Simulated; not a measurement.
# Two runs on BN

System: BN (4 atoms in the cell).
Method of the first run: DFT r2SCAN, scalar-relativistic, plane waves, PAW, no spin polarisation.

The structure derives from a Materials Project entry. Text and figures count atoms from 1; the logs count them from 0 in places.

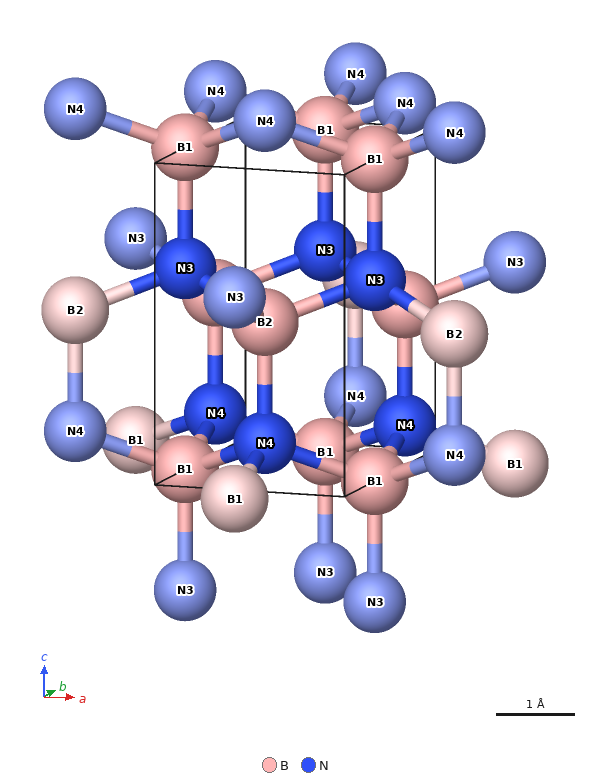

The structure (ball-and-stick view of the cell 2 times as large as that of the calculation, set on its symmetry axes, seen slightly off an axis; neighbours outside the cell are drawn fainter; atoms are numbered from 1 in the order of the input). Near neighbours in the crystal (not all of them lie inside the picture): B has 4 N at 1.55 to 1.58 Å; N has 4 B at 1.55 to 1.58 Å.

## Input, the first run
```yaml
crystal:
  lattice:
    - [2.5439665232, 0.0, 0.0286196234]
    - [-1.2719832616, 2.2031396355, -0.0143098117]
    - [0.0473371305, 0.0, 4.2077449317]
  atoms:
    - { symbol: B, position: [0.6666666667, 0.3333333333, 0.9997995909] }
    - { symbol: B, position: [0.3333333333, 0.6666666667, 0.4997995909] }
    - { symbol: "N", position: [0.6666666667, 0.3333333333, 0.6252004091] }
    - { symbol: "N", position: [0.3333333333, 0.6666666667, 0.1252004091] }
basis:
  ecutwfc: 500
kpoints:
  mp_grid: { grid: [12, 12, 6] }
hamiltonian:
  xc: r2scan
scf:
  occupations: { method: gaussian, width: 0.05 }
output:
  forces: true
  stress: true
  eigenvalues: true
```

Command:
```bash
dft run input.yaml --threads 1 --pin off --max-ram 2560MiB --backend cpu --events-out ev --progress --plain --runs-dir out
```

Hardware: 1 thread of Arm Neoverse V2, 24 GiB of memory available, shared host.

## Output, shortened to warnings, some set-up lines, iterations and results (the first run)
```
Basis set: ecut = 500 eV, 589 PW (Γ), exchange–correlation on 80×80×128 points (64 copies of the dense FFT grid, shifted against one another)
Symmetry: 2 space group operations
k-points: 242 of 864 (time reversal used)
Initial density: superposition of atomic densities (neutral atoms: chi_scale 0, normalization atom), corrected by the library's trained network
[...]
SCF iter   1: F=—  HF=-1087.734255 eV  |F-HF|=—  |Δ(HF+E_count)|=         —  Δρ=1.03e-2  dr2=1.64e-2  dr2_τ=6.48e-1  ethr=1.77e-3  ⟨swp⟩=6.2  Hψ=17824  notcnv=0
SCF iter   2: F=—  HF=-1087.922634 eV  |F-HF|=—  |Δ(HF+E_count)|=   1.88e-1  Δρ=6.41e-3  dr2=3.89e-3  dr2_τ=2.45e-4  ethr=1.02e-4  ⟨swp⟩=2.3  Hψ=7849  notcnv=0
SCF iter   3: F=—  HF=-1087.923032 eV  |F-HF|=—  |Δ(HF+E_count)|=   3.98e-4  Δρ=4.35e-4  dr2=2.05e-5  dr2_τ=3.75e-5  ethr=2.43e-5  ⟨swp⟩=2.8  Hψ=5218  notcnv=0
SCF iter   4: F=—  HF=-1087.923050 eV  |F-HF|=—  |Δ(HF+E_count)|=   1.80e-5  Δρ=9.89e-5  dr2=7.78e-7  dr2_τ=9.41e-8  ethr=1.28e-7  ⟨swp⟩=2.8  Hψ=4979  notcnv=0
SCF iter   5: F=-1087.923050 eV  HF=-1087.923050 eV  |F-HF|=3.01e-8  |Δ(HF+E_count)|=   6.23e-7  Δρ=2.02e-5  dr2=6.75e-8  dr2_τ=5.04e-9  ethr=4.86e-9  ⟨swp⟩=2.7  Hψ=5276  …
SCF iter   6: F=-1087.923050 eV  HF=-1087.923050 eV  |F-HF|=5.05e-9  |Δ(HF+E_count)|=   3.64e-9  Δρ=9.15e-6  dr2=1.35e-8  dr2_τ=9.50e-10  ethr=4.22e-10  ⟨swp⟩=2.0  Hψ=10674  …
SCF 1 converged in 6 iterations: F = -1087.923050 eV  dr2 = 1.35e-8
SCF converged after 6 iterations
Free energy (F): -1087.923050 eV
Harris-Foulkes:  -1087.923050 eV  (|F-HF|=5.05e-9)
Internal energy: -1087.923050 eV  (E = F + TS)
E sigma→0 (E₀):  -1087.923050 eV
Fermi energy:    14.094165 eV
--- Per-component energies (eV) ---
  E_band       = 44.269952
  E_kinetic    = 372.218215
  E_local      = -351.944468  (includes V_loc(G=0)·N_el)
  E_nonlocal   = 111.782638
  E_hartree    = 100.077857
  E_xc         = -184.709821
  E_vxc        = -255.651762  (∫ρ·V_xc dr)
  E_paw        = -418.943508  (= ΣΔE_a)
  E_vpaw       = -46.292755  (= ΣTr[D̂ρ^β])
  E_aug_tail   = 0.000040  (compensation charges beyond the density's cutoff)
  E_vtau       = 14.000821  (kinetic-family band-sum trace: ∫τ·v_τ [+ j·A + Jᵃ·Aᵃ] dr)
  E_ewald      = -716.307991
  E_core_change = -0.096013  (= ΣΔE_core)
  E_smearing   = -0.000000  (= −TS)
  E_closure    = 0.000000  (closes the sum)
  Σ components = -1087.923050   (vs F -1087.923050, Δ=0.00e0)
--- Forces (eV/Å), atoms counted from 1 ---
  atom   1  B      0.04600412    -0.00666626    -0.00330781
  atom   2  B      0.04600412     0.00666626    -0.00330781
  atom   3  N     -0.04600315    -0.01202935     0.00328987
  atom   4  N     -0.04600315     0.01202935     0.00328987
  max |Σ_I F_I| component: 3.59e-5 eV/Å
--- Stress (GPa, compression-positive) ---
        0.072954       0.000000      -7.927443
        0.000000       0.080085       0.000000
       -7.927443       0.000000       0.159046
  P = ⅓ Tr σ = 0.1040 GPa (1.040 kbar)
```

For the second run the input was changed thus:
```diff
-  mp_grid: { grid: [12, 12, 6] }
+  mp_grid: { grid: [12, 12, 6], shift: [0.5, 0.5, 0.5] }
```

What does this change do to the results?

The energy doesn't change within 0.01 meV per atom. The gap on the mesh goes from 5.73 to 6.13 eV. The number of SCF iterations is the same. The irreducible k-points go from 242 to 432. On the same kind of shared host the second run took about 1.8 times as long.

## Output, shortened to warnings, some set-up lines, iterations and results (the second run)
```
Warning: crystal.symmetry: narrowed to the stabiliser of the k-point mesh — unitary ops 2 → 1; excluded 1 operation that carries a point of the 12×12×6 mesh (shift [0.5, 0.5, 0.5]) off the mesh (the run samples exactly the mesh kpoints.mp_grid names, as under crystal.symmetry.detect: false, and its converged state has the mesh's symmetry, not the crystal's; ε∞, the Born charges and the force …
Basis set: ecut = 500 eV, 589 PW (Γ), exchange–correlation on 80×80×128 points (64 copies of the dense FFT grid, shifted against one another)
Symmetry: 1 space group operations
k-points: 432 of 864 (time reversal used)
Initial density: superposition of atomic densities (neutral atoms: chi_scale 0, normalization atom), corrected by the library's trained network
[...]
SCF iter   1: F=—  HF=-1087.734254 eV  |F-HF|=—  |Δ(HF+E_count)|=         —  Δρ=1.03e-2  dr2=1.64e-2  dr2_τ=6.48e-1  ethr=1.77e-3  ⟨swp⟩=6.2  Hψ=31836  notcnv=0
SCF iter   2: F=—  HF=-1087.922637 eV  |F-HF|=—  |Δ(HF+E_count)|=   1.88e-1  Δρ=6.41e-3  dr2=3.89e-3  dr2_τ=2.45e-4  ethr=1.02e-4  ⟨swp⟩=2.3  Hψ=13981  notcnv=0
SCF iter   3: F=—  HF=-1087.923035 eV  |F-HF|=—  |Δ(HF+E_count)|=   3.97e-4  Δρ=4.34e-4  dr2=2.05e-5  dr2_τ=3.75e-5  ethr=2.43e-5  ⟨swp⟩=2.8  Hψ=9321  notcnv=0
SCF iter   4: F=—  HF=-1087.923053 eV  |F-HF|=—  |Δ(HF+E_count)|=   1.86e-5  Δρ=9.91e-5  dr2=7.82e-7  dr2_τ=9.43e-8  ethr=1.28e-7  ⟨swp⟩=2.8  Hψ=8717  notcnv=0
SCF iter   5: F=-1087.923054 eV  HF=-1087.923054 eV  |F-HF|=3.05e-8  |Δ(HF+E_count)|=   6.27e-7  Δρ=2.02e-5  dr2=6.75e-8  dr2_τ=5.11e-9  ethr=4.89e-9  ⟨swp⟩=2.8  Hψ=9454  …
SCF iter   6: F=-1087.923054 eV  HF=-1087.923054 eV  |F-HF|=5.25e-9  |Δ(HF+E_count)|=   3.74e-9  Δρ=9.05e-6  dr2=1.32e-8  dr2_τ=1.01e-9  ethr=4.22e-10  ⟨swp⟩=2.0  Hψ=19071  …
SCF 1 converged in 6 iterations: F = -1087.923054 eV  dr2 = 1.32e-8
SCF converged after 6 iterations
Free energy (F): -1087.923054 eV
Harris-Foulkes:  -1087.923054 eV  (|F-HF|=5.25e-9)
Internal energy: -1087.923054 eV  (E = F + TS)
E sigma→0 (E₀):  -1087.923054 eV
Fermi energy:    14.185614 eV
--- Per-component energies (eV) ---
  E_band       = 44.269874
  E_kinetic    = 372.218239
  E_local      = -351.944542  (includes V_loc(G=0)·N_el)
  E_nonlocal   = 111.782658
  E_hartree    = 100.077901
  E_xc         = -184.709831
  E_vxc        = -255.651778  (∫ρ·V_xc dr)
  E_paw        = -418.943514  (= ΣΔE_a)
  E_vpaw       = -46.292758  (= ΣTr[D̂ρ^β])
  E_aug_tail   = 0.000040  (compensation charges beyond the density's cutoff)
  E_vtau       = 14.000824  (kinetic-family band-sum trace: ∫τ·v_τ [+ j·A + Jᵃ·Aᵃ] dr)
  E_ewald      = -716.307991
  E_core_change = -0.096013  (= ΣΔE_core)
  E_smearing   = -0.000000  (= −TS)
  E_closure    = -0.000000  (closes the sum)
  Σ components = -1087.923054   (vs F -1087.923054, Δ=0.00e0)
--- Forces (eV/Å), atoms counted from 1 ---
  atom   1  B      0.04600843    -0.00666539    -0.00330604
  atom   2  B      0.04600165     0.00666784    -0.00330694
  atom   3  N     -0.04600111    -0.01203063     0.00329425
  atom   4  N     -0.04600727     0.01202819     0.00328440
  max |Σ_I F_I| component: 3.43e-5 eV/Å
--- Stress (GPa, compression-positive) ---
        0.072805       0.000125      -7.927423
        0.000125       0.080026      -0.000003
       -7.927423      -0.000003       0.159008
  P = ⅓ Tr σ = 0.1039 GPa (1.039 kbar)
```

## The two runs side by side

| quantity | the first run | the second run |
| --- | --- | --- |
| outcome | converged | converged |
| free energy per atom (eV) | −271.9808 | −271.9808 |
| gap on the mesh (eV) | 5.73 | 6.13 |
| pressure (GPa) | 0.10 | 0.10 |
| largest force (eV/Å) | 0.048 | 0.048 |
| SCF iterations | 6 | 6 |
| irreducible k-points | 242 | 432 |
| plane waves at Γ | 589 | 589 |
| wall time (shared host) | 13 s | 24 s |

For the second run: Warnings: the k-point mesh lowers the symmetry that the run can use.
